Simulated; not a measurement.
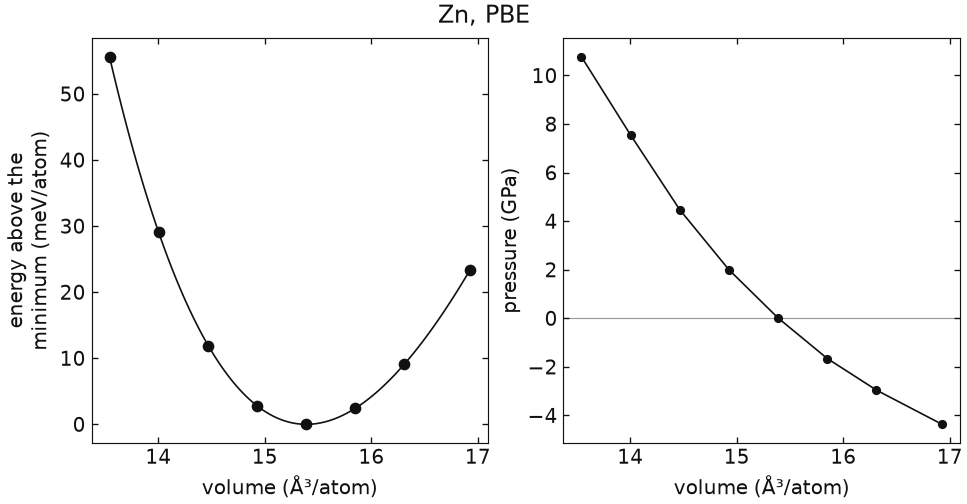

Method: third-order Birch-Murnaghan fit to density functional energies at scaled volumes of the given relaxed cell, shape and atoms relaxed at each volume (as far as symmetry leaves them free); energies count from the fitted minimum; plane waves with PAW datasets, Γ-centred k mesh. Level: PBE, no spin polarisation.

- wave cutoff: 420 eV
- k mesh: 18×18×6
- occupations: Gaussian
- smearing width: 0.1 eV

Cell as given: a = 2.631 Å, b = 2.631 Å, c = 7.846 Å, α = 99.56°, β = 99.56°, γ = 59.98°; 3 atoms.

Figure. Energy above the minimum and pressure against volume for Zn, space group C2/m (No. 12).

A third-order Birch–Murnaghan fit gives V0 = 15.39 Å³/atom, B0 = 60.4 GPa and B′ = 5.7. The energy above the minimum is 55.6 meV/atom at volume 13.542 Å³/atom and 23.4 meV/atom at 16.927 Å³/atom; the lowest computed point is at volume 15.388 Å³/atom (0.0 meV/atom), in a single well. The pressure falls from 10.77 GPa at volume 13.542 Å³/atom to −4.37 GPa at 16.927 Å³/atom, and changes sign near 15.39 Å³/atom. The solid is metallic at every point.

Wall-clock times with 3 atoms in the input, where recorded: PBE fixed-volume relaxation (7 runs), 50 to 76 s each on one thread (processor not recorded); PBE cell relaxation, 11 min on one thread of Arm Neoverse N1. Each time covers all that its run computed. Some hosts were shared, so the times are rough. The program was a development build.
